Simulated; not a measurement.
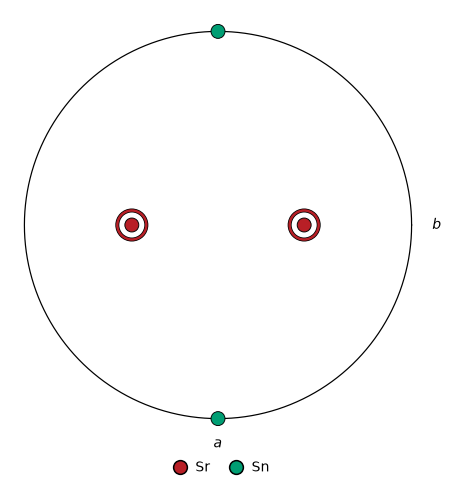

For Sr₂SnO₄, the end point of a relaxation with DFT PBEsol, scalar-relativistic, plane waves, PAW: directions from one oxygen atom at (1/2, 0, 0) to its bonded neighbours, in stereographic projection down c (filled: above the plane of the page or in it, open: below). All values are computed from the atomic coordinates in the standard setting (tolerance 0.002 Å).

Neighbours are counted up to 3.18 Å for Sr, 2.50 Å for Sn.

```yaml
crystal:
  lattice:
    - [4.05897, 0.00000, 0.00000]
    - [0.00000, 4.05897, 0.00000]
    - [0.00000, 0.00000, 12.51989]
  atoms:
    - { symbol: Sr, position: [0.00000, 0.00000, 0.35398] }
    - { symbol: Sr, position: [0.50000, 0.50000, 0.14602] }
    - { symbol: Sn, position: [0.00000, 0.00000, 0.00000] }
    - { symbol: O, position: [0.00000, 0.00000, 0.16459] }
    - { symbol: O, position: [0.50000, 0.50000, 0.33541] }
    - { symbol: O, position: [0.50000, 0.00000, 0.00000] }
    - { symbol: O, position: [0.00000, 0.50000, 0.00000] }
    - { symbol: Sr, position: [0.50000, 0.50000, 0.85398] }
    - { symbol: Sr, position: [0.00000, 0.00000, 0.64602] }
    - { symbol: Sn, position: [0.50000, 0.50000, 0.50000] }
    - { symbol: O, position: [0.50000, 0.50000, 0.66459] }
    - { symbol: O, position: [0.00000, 0.00000, 0.83541] }
    - { symbol: O, position: [0.00000, 0.50000, 0.50000] }
    - { symbol: O, position: [0.50000, 0.00000, 0.50000] }
```

Q: How many neighbours are there, and at what angles?

A: 6: 2 Sn at 2.03 Å, 4 Sr at 2.73 Å. Angles between bonds: 84° (2×), 90° (8×), 96° (2×), 180° (3×).

Q: What is the site's symmetry in the crystal?

A: Point group mmm (D2h), order 8: three twofold axes, three mirror planes, an inversion centre. In No. 139, I4/mmm this is Wyckoff position 4c.

The PBEsol elastic-constant run behind this (7 atoms in its input) took 6.3 min (wall time) on 2 threads of AMD EPYC 7R43 (Zen 3), with a peak memory of 0.85 GiB. The command was `dft run input.yaml --threads 2 --pin off --max-ram 7168MiB --backend cpu --events-out ev --progress --plain --runs-dir out`. The host was shared, and the program was a development build.
